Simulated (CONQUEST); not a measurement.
# SiO₂: single-point calculation (part 2 of 2)

SiO₂ (P1, 12 atoms in the cell); Kohn-Sham DFT of a periodic cell, PBE, PseudoDojo NC PBE, no spin polarisation (CONQUEST 1.3); 1×1×1 k-mesh. The structure derives from an entry of the Crystallography Open Database. It belongs to a series of runs on one base structure; here: atoms moved at random by about 0.05 A.

Geometry of the input (Å; fractional positions):
```
4.9820  0.0000  0.0000
0.0000  4.9820  0.0000
0.0000  0.0000  6.9630
Si 0.2005  0.8004  0.2528
Si 0.7056  0.6939  0.4988
Si 0.8014  0.2117  0.7520
Si 0.2912  0.2988  0.0017
O  0.2357  0.0990  0.1741
O  0.6128  0.2690  0.9368
O  0.7596  0.9046  0.6837
O  0.3952  0.7355  0.4275
O  0.2614  0.6039  0.0752
O  0.8998  0.7635  0.3220
O  0.7332  0.3935  0.5816
O  0.1135  0.2436  0.8220
```

### The program's output, continued
```
    earlyDM: starting
    earlyDM: iteration:   1 Energy:       -33.718157 Ha Residual:     0.338202E-01
    earlyDM: dE        -0.004490 Ha linearity:         0.010137
    earlyDM: iteration:   2 Energy:       -33.722647 Ha Residual:     0.332095E-01
    earlyDM: transition to lateDM after   2 iterations
    lateDM:  iteration:   1 Energy:       -33.722647 Ha Residual:     0.332095E-01
    lateDM: R2 is     0.180561E+00
    lateDM: Residual before electron gradient correction:     0.488343E-02
    lateDM: New residual:     0.426907E-02
    lateDM:  iteration:   2 Energy:       -33.957701 Ha Residual:     0.426907E-02
    lateDM: R2 is     0.526082E-01
    lateDM: Residual before electron gradient correction:     0.189516E-02
    lateDM: New residual:     0.172032E-02
    lateDM:  iteration:   3 Energy:       -33.967721 Ha Residual:     0.172032E-02
    lateDM: R2 is     0.368034E-01
    lateDM: Residual before electron gradient correction:     0.117776E-02
    lateDM: New residual:     0.108995E-02
    lateDM:  iteration:   4 Energy:       -33.972269 Ha Residual:     0.108995E-02
    lateDM: R2 is     0.298818E-01
    lateDM: Residual before electron gradient correction:     0.669740E-03
    lateDM: New residual:     0.587478E-03
    lateDM:  iteration:   5 Energy:       -33.977405 Ha Residual:     0.587478E-03
    lateDM: R2 is     0.207151E-01
    lateDM: Residual before electron gradient correction:     0.352193E-03
    lateDM: New residual:     0.320449E-03
    lateDM:  iteration:   6 Energy:       -33.979877 Ha Residual:     0.320449E-03
    lateDM: R2 is     0.154970E-01
    lateDM: Residual before electron gradient correction:     0.194490E-03
    lateDM: New residual:     0.162592E-03
    lateDM:  iteration:   7 Energy:       -33.981299 Ha Residual:     0.162592E-03
    lateDM: R2 is     0.106163E-01
    lateDM: Residual before electron gradient correction:     0.995696E-04
    lateDM: New residual:     0.847536E-04
    lateDM:  iteration:   8 Energy:       -33.981926 Ha Residual:     0.847536E-04
    lateDM: R2 is     0.796911E-02
    lateDM: Residual before electron gradient correction:     0.604307E-04
    lateDM: New residual:     0.554706E-04
    lateDM:  iteration:   9 Energy:       -33.982145 Ha Residual:     0.554706E-04
    lateDM: R2 is     0.664900E-02
    lateDM: Residual before electron gradient correction:     0.379094E-04
    lateDM: New residual:     0.350450E-04
    lateDM:  iteration:  10 Energy:       -33.982348 Ha Residual:     0.350450E-04
    lateDM: R2 is     0.522392E-02
    lateDM: Residual before electron gradient correction:     0.223354E-04
    lateDM: New residual:     0.204593E-04
    lateDM:  iteration:  11 Energy:       -33.982511 Ha Residual:     0.204593E-04
    lateDM: R2 is     0.394438E-02
    lateDM: Residual before electron gradient correction:     0.143998E-04
    lateDM: New residual:     0.128712E-04
    lateDM:  iteration:  12 Energy:       -33.982591 Ha Residual:     0.128712E-04
    lateDM: R2 is     0.314808E-02
    lateDM: Residual before electron gradient correction:     0.891435E-05
    lateDM: New residual:     0.769299E-05
    lateDM:  iteration:  13 Energy:       -33.982643 Ha Residual:     0.769299E-05
    lateDM: R2 is     0.239912E-02
    lateDM: Residual before electron gradient correction:     0.515164E-05
    lateDM: New residual:     0.443677E-05
    lateDM:  iteration:  14 Energy:       -33.982672 Ha Residual:     0.443677E-05
    lateDM: R2 is     0.182849E-02
    lateDM: Residual before electron gradient correction:     0.313542E-05
    lateDM: New residual:     0.276187E-05
    lateDM:  iteration:  15 Energy:       -33.982687 Ha Residual:     0.276187E-05
    lateDM: R2 is     0.148165E-02
    lateDM: Residual before electron gradient correction:     0.208909E-05
    lateDM: New residual:     0.183005E-05
    lateDM:  iteration:  16 Energy:       -33.982695 Ha Residual:     0.183005E-05
    lateDM: R2 is     0.123467E-02
    lateDM: Residual before electron gradient correction:     0.150099E-05
    lateDM: New residual:     0.127312E-05
    lateDM:  iteration:  17 Energy:       -33.982700 Ha Residual:     0.127312E-05
    lateDM: R2 is     0.103708E-02
    lateDM: Residual before electron gradient correction:     0.115644E-05
    lateDM: New residual:     0.929024E-06

    lateDM: reached residual of     0.929024E-06 after  17 iterations

          Harris-Foulkes Energy            :      -148.633170630847559 Ha
          (TS=0 as O(N) or entropic contribution is negligible)
          DFT Total Energy                 :      -148.608719377668024 Ha
          Total number of electrons        :        64.000010662913539
    PulayMixSC: Pulay iteration     2 residual:              0.20147E-02

    FindDM: tol:    0.0000010000  number of L iterations:    60

    earlyDM: starting
    earlyDM: iteration:   1 Energy:       -33.647638 Ha Residual:     0.308446E-03
    earlyDM: dE        -0.000041 Ha linearity:         0.010138
    earlyDM: iteration:   2 Energy:       -33.647678 Ha Residual:     0.303006E-03
    earlyDM: transition to lateDM after   2 iterations
    lateDM:  iteration:   1 Energy:       -33.647678 Ha Residual:     0.302801E-03
    lateDM: R2 is     0.172456E-01
    lateDM: Residual before electron gradient correction:     0.345381E-04
    lateDM: New residual:     0.309663E-04
    lateDM:  iteration:   2 Energy:       -33.649922 Ha Residual:     0.309663E-04
    lateDM: R2 is     0.476915E-02
    lateDM: Residual before electron gradient correction:     0.217970E-04
    lateDM: New residual:     0.210391E-04
    lateDM:  iteration:   3 Energy:       -33.649989 Ha Residual:     0.210391E-04
    lateDM: R2 is     0.429437E-02
    lateDM: Residual before electron gradient correction:     0.159105E-04
    lateDM: New residual:     0.151966E-04
    lateDM:  iteration:   4 Energy:       -33.650050 Ha Residual:     0.151966E-04
    lateDM: R2 is     0.357063E-02
    lateDM: Residual before electron gradient correction:     0.794737E-05
    lateDM: New residual:     0.708482E-05
    lateDM:  iteration:   5 Energy:       -33.650145 Ha Residual:     0.708482E-05
    lateDM: R2 is     0.224851E-02
    lateDM: Residual before electron gradient correction:     0.441933E-05
    lateDM: New residual:     0.360526E-05
    lateDM:  iteration:   6 Energy:       -33.650179 Ha Residual:     0.360526E-05
    lateDM: R2 is     0.163233E-02
    lateDM: Residual before electron gradient correction:     0.254894E-05
    lateDM: New residual:     0.211377E-05
    lateDM:  iteration:   7 Energy:       -33.650190 Ha Residual:     0.211377E-05
    lateDM: R2 is     0.131400E-02
    lateDM: Residual before electron gradient correction:     0.181474E-05
    lateDM: New residual:     0.147350E-05
    lateDM:  iteration:   8 Energy:       -33.650195 Ha Residual:     0.147350E-05
    lateDM: R2 is     0.110238E-02
    lateDM: Residual before electron gradient correction:     0.138136E-05
    lateDM: New residual:     0.103264E-05
    lateDM:  iteration:   9 Energy:       -33.650199 Ha Residual:     0.103264E-05
    lateDM: R2 is     0.921155E-03
    lateDM: Residual before electron gradient correction:     0.106033E-05
    lateDM: New residual:     0.694390E-06

    lateDM: reached residual of     0.694390E-06 after   9 iterations

          Harris-Foulkes Energy            :      -148.616429855240426 Ha
          (TS=0 as O(N) or entropic contribution is negligible)
          DFT Total Energy                 :      -148.613452838774180 Ha
          Total number of electrons        :        64.000019437271987
    PulayMixSC: Pulay iteration     3 residual:              0.89397E-03

    FindDM: tol:    0.0000010000  number of L iterations:    60

    earlyDM: starting
    earlyDM: iteration:   1 Energy:       -33.911308 Ha Residual:     0.264369E-04
    earlyDM: dE        -0.000003 Ha linearity:         0.010133
    earlyDM: iteration:   2 Energy:       -33.911312 Ha Residual:     0.259464E-04
    earlyDM: transition to lateDM after   2 iterations
    lateDM:  iteration:   1 Energy:       -33.911312 Ha Residual:     0.255607E-04
    lateDM: R2 is     0.500981E-02
    lateDM: Residual before electron gradient correction:     0.142262E-04
    lateDM: New residual:     0.127054E-04
    lateDM:  iteration:   2 Energy:       -33.911439 Ha Residual:     0.127054E-04
    lateDM: R2 is     0.318518E-02
    lateDM: Residual before electron gradient correction:     0.481971E-05
    lateDM: New residual:     0.425387E-05
    lateDM:  iteration:   3 Energy:       -33.911505 Ha Residual:     0.425387E-05
    lateDM: R2 is     0.183644E-02
    lateDM: Residual before electron gradient correction:     0.348286E-05
    lateDM: New residual:     0.298319E-05
    lateDM:  iteration:   4 Energy:       -33.911514 Ha Residual:     0.298319E-05
    lateDM: R2 is     0.160408E-02
    lateDM: Residual before electron gradient correction:     0.276723E-05
    lateDM: New residual:     0.230243E-05
    lateDM:  iteration:   5 Energy:       -33.911521 Ha Residual:     0.230243E-05
    lateDM: R2 is     0.141381E-02
    lateDM: Residual before electron gradient correction:     0.203711E-05
    lateDM: New residual:     0.165025E-05
    lateDM:  iteration:   6 Energy:       -33.911530 Ha Residual:     0.165025E-05
    lateDM: R2 is     0.117583E-02
    lateDM: Residual before electron gradient correction:     0.138643E-05
    lateDM: New residual:     0.960564E-06

    lateDM: reached residual of     0.960564E-06 after   6 iterations

          Harris-Foulkes Energy            :      -148.613709234216458 Ha
          (TS=0 as O(N) or entropic contribution is negligible)
          DFT Total Energy                 :      -148.613524912758180 Ha
          Total number of electrons        :        64.000026759192082
    PulayMixSC: Pulay iteration     4 residual:              0.11835E-03

    FindDM: tol:    0.0000010000  number of L iterations:    60

    earlyDM: starting
    earlyDM: iteration:   1 Energy:       -33.918335 Ha Residual:     0.542560E-05
    earlyDM: dE        -0.000001 Ha linearity:         0.010070
    earlyDM: iteration:   2 Energy:       -33.918335 Ha Residual:     0.526861E-05
    earlyDM: transition to lateDM after   2 iterations
    lateDM:  iteration:   1 Energy:       -33.918335 Ha Residual:     0.485354E-05
    lateDM: R2 is     0.217448E-02
    lateDM: Residual before electron gradient correction:     0.441789E-05
    lateDM: New residual:     0.390646E-05
    lateDM:  iteration:   2 Energy:       -33.918344 Ha Residual:     0.390646E-05
    lateDM: R2 is     0.190466E-02
    lateDM: Residual before electron gradient correction:     0.281598E-05
    lateDM: New residual:     0.219390E-05
    lateDM:  iteration:   3 Energy:       -33.918360 Ha Residual:     0.219390E-05
    lateDM: R2 is     0.131656E-02
    lateDM: Residual before electron gradient correction:     0.176069E-05
    lateDM: New residual:     0.117900E-05
    lateDM:  iteration:   4 Energy:       -33.918369 Ha Residual:     0.117900E-05
    lateDM: R2 is     0.905086E-03
    lateDM: Residual before electron gradient correction:     0.101278E-05
    lateDM: New residual:     0.580958E-06

    lateDM: reached residual of     0.580958E-06 after   4 iterations

          Harris-Foulkes Energy            :      -148.613631319688153 Ha
          (TS=0 as O(N) or entropic contribution is negligible)
          DFT Total Energy                 :      -148.613624391442158 Ha
          Total number of electrons        :        64.000027275872625
    PulayMixSC: Pulay iteration     5 residual:              0.31324E-04

    FindDM: tol:    0.0000010000  number of L iterations:    60

    earlyDM: starting
    earlyDM: iteration:   1 Energy:       -33.926243 Ha Residual:     0.170409E-05
    earlyDM: dE        -0.000000 Ha linearity:         0.009902
    earlyDM: iteration:   2 Energy:       -33.926243 Ha Residual:     0.162100E-05
    earlyDM: transition to lateDM after   2 iterations
    lateDM:  iteration:   1 Energy:       -33.926243 Ha Residual:     0.120103E-05
    lateDM: R2 is     0.107131E-02
    lateDM: Residual before electron gradient correction:     0.139309E-05
    lateDM: New residual:     0.990698E-06

    lateDM: reached residual of     0.990698E-06 after   1 iterations

          Harris-Foulkes Energy            :      -148.613625916554327 Ha
          (TS=0 as O(N) or entropic contribution is negligible)
          DFT Total Energy                 :      -148.613625793566399 Ha
          Total number of electrons        :        64.000027560124522
    PulayMixSC: Pulay iteration     6 residual:              0.46986E-05
    PulayMixSC: Reached SCF tolerance of  0.46986E-05 after      6 iterations
      | Number of electrons      =        64.000028
      |* band energy as 2Tr[K.H] =       -33.926244118474862 Ha
      |  screened ion-ion energy =      -112.500225002783893 Ha
      |  Ha correction           =        -6.780364631424037 Ha
      |  XC correction           =         4.593148608611033 Ha
      |* Harris-Foulkes energy   =      -148.613625916554327 Ha
      |* DFT total energy        =      -148.613625793566399 Ha
      |  estimated accuracy      =        -0.000000122987927 Ha

    force: Forces on atoms (Ha/a0)
    force:  Atom   X              Y              Z
    force:     1   0.0101155799   0.0034336199  -0.0203307722
    force:     2  -0.0236897559   0.0342039979   0.0337646051
    force:     3   0.0218299530  -0.0581569490   0.0627306253
    force:     4   0.0739687816   0.0234810853   0.0107282184
    force:     5  -0.0066113517   0.0150093785   0.0336846270
    force:     6  -0.0076334140   0.0057154733   0.0313405871
    force:     7  -0.0015442869  -0.0517016838  -0.0128378850
    force:     8   0.0124364557  -0.0092254050   0.0398488638
    force:     9   0.0002786630   0.0106481976  -0.0225400357
    force:    10  -0.0381110532  -0.0032265367  -0.0100919677
    force:    11  -0.0142886774   0.0386417702  -0.0811168332
    force:    12  -0.0250752250  -0.0094613295  -0.0644378508

    force: Maximum force :        0.08111683(Ha/a0) on atom        11 in z direction
    force: Force Residual:        0.05759715 Ha/a0
    force: Total stress:        -25.12595124     0.16902233    -1.91562996 GPa
                             0.17032815   -28.53135681     5.16000249
                            -1.91521126     5.16014105   -32.16278656
    force: Average pressure:     28.60669820 GPa

    force: Finished force
    get_E_and_F: Change in energy during last step of electronic optimisation:  0.54031E-05

    BIBLIOGRAPHY: Please consider citing the following references in the conquest.bib file

    CONQUEST:         Bowler2002pt, Miyazaki2004, Nakata2020
    Basis:            Bowler2019
    DM:               Bowler:1999if, Bowler2001, Bowler2010
    Pseudopotentials: Hamann2013, Bowler2019
    XC functional:    Perdew1996
```

### File coords.dat
```
    9.4146155529     0.0000000000     0.0000000000
    0.0000000000     9.4146155529     0.0000000000
    0.0000000000     0.0000000000    13.1581630058
12
  0.2004720000   0.8004190000   0.2527610000 1 T T T
  0.7055740000   0.6939490000   0.4987940000 1 T T T
  0.8013960000   0.2116870000   0.7520340000 1 T T T
  0.2912250000   0.2988170000   0.0017400000 1 T T T
  0.2357390000   0.0989780000   0.1741370000 2 T T T
  0.6128330000   0.2689880000   0.9368020000 2 T T T
  0.7596380000   0.9046190000   0.6836820000 2 T T T
  0.3952230000   0.7354510000   0.4275440000 2 T T T
  0.2614360000   0.6039350000   0.0752320000 2 T T T
  0.8998430000   0.7634750000   0.3219930000 2 T T T
  0.7331660000   0.3935460000   0.5815740000 2 T T T
  0.1134980000   0.2435870000   0.8220000000 2 T T T
```

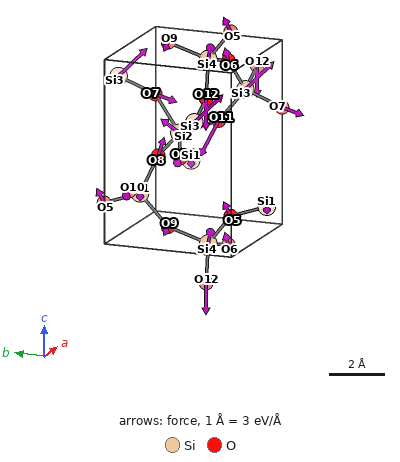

Forces on the atoms as pink arrows (ball-and-stick view of the cell of the calculation, seen at an oblique angle; neighbours outside the cell are drawn fainter; atoms are numbered from 1 in the order of the input). The largest act on O11 (4.68 eV/Å); Si3 (4.54 eV/Å); Si4 (4.03 eV/Å); O12 (3.59 eV/Å), among others. 

Launch command: `OMP_NUM_THREADS=1 Conquest`.
